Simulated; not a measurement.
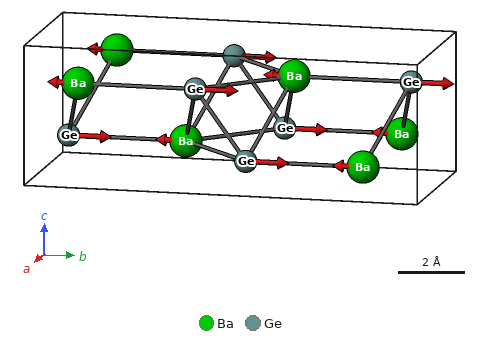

Lattice vibrations of solid BaGe, space group Cmcm (No. 63), at the zone centre. The optical levels lie at 69, 74, 87, 94, 99, 103, 113, 168, 177 cm⁻¹. One mode is drawn. The red arrows give the relative displacements of the atoms. The picture is a ball-and-stick view of the conventional cell (2 times the calculation's cell), seen slightly off an axis. Lengths and directions refer to the drawn axes.

All numbers below come from DFT PBE, scalar-relativistic, plane waves, PAW. (plane-wave cutoff 420 eV; k-point mesh 10 × 10 × 10; occupations fermi dirac; smearing width 0.15 eV; no spin polarisation)

The frequencies depend somewhat on the k-mesh and the smearing.

**Which of these frequencies is the drawn mode's?**

The level at 94 cm⁻¹. This is the B₂u mode, optical level 4 of 9, counted from below, infrared-active by symmetry. The Ge sublattice moves against the Ba sublattice, along b; the kinetic energy is shared as Ge 65 %, Ba 35 %. In this calculation the crystal has no gap, so free carriers would screen its infrared response.

Cost: the PBE phonon run behind this took 3.3 min on 2 threads (processor not recorded). The program was a development build.
